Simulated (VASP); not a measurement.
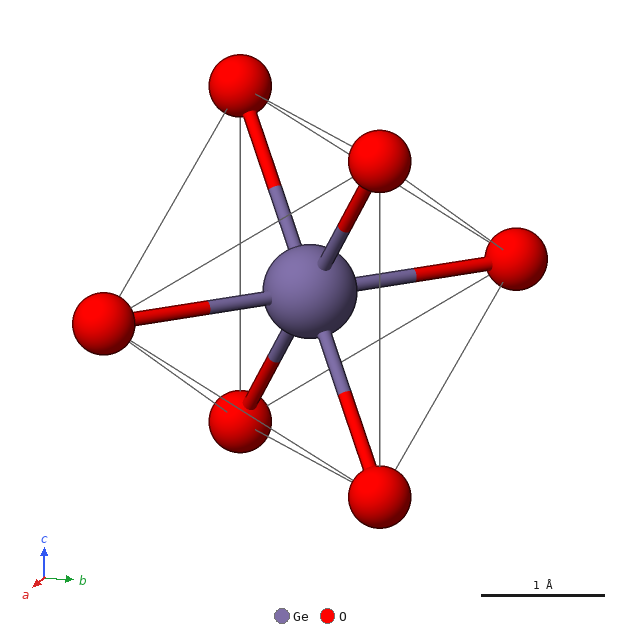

Coordination of Ge in GeO₂ (P4_2/mnm). Continuous shape measures are computed against ideal polyhedra (0 is ideal; above about 3 the distortion is strong). Origin: an entry of the Crystallography Open Database, as set up for an electronic-structure calculation.

> Name the coordination polyhedron and say how regular it is.

GeO6: a slightly distorted octahedron (coordination number 6, S = 0.52; next best trigonal prism, S = 16.0).

> Does the central atom sit at the centroid of its ligands?

Yes, to within 0.01 Å; the site symmetry is mmm.

> How long are the bonds?

4 × Ge–O 1.87 Å and 2 × Ge–O 1.91 Å. The next neighbour, not counted, lies at 2.86 Å.

Time and hardware: the PBE single point behind this (6 atoms in its input) took 91 s (wall time) on one MPI rank of Intel Xeon Platinum 8488C (Sapphire Rapids). The host was shared with other jobs.
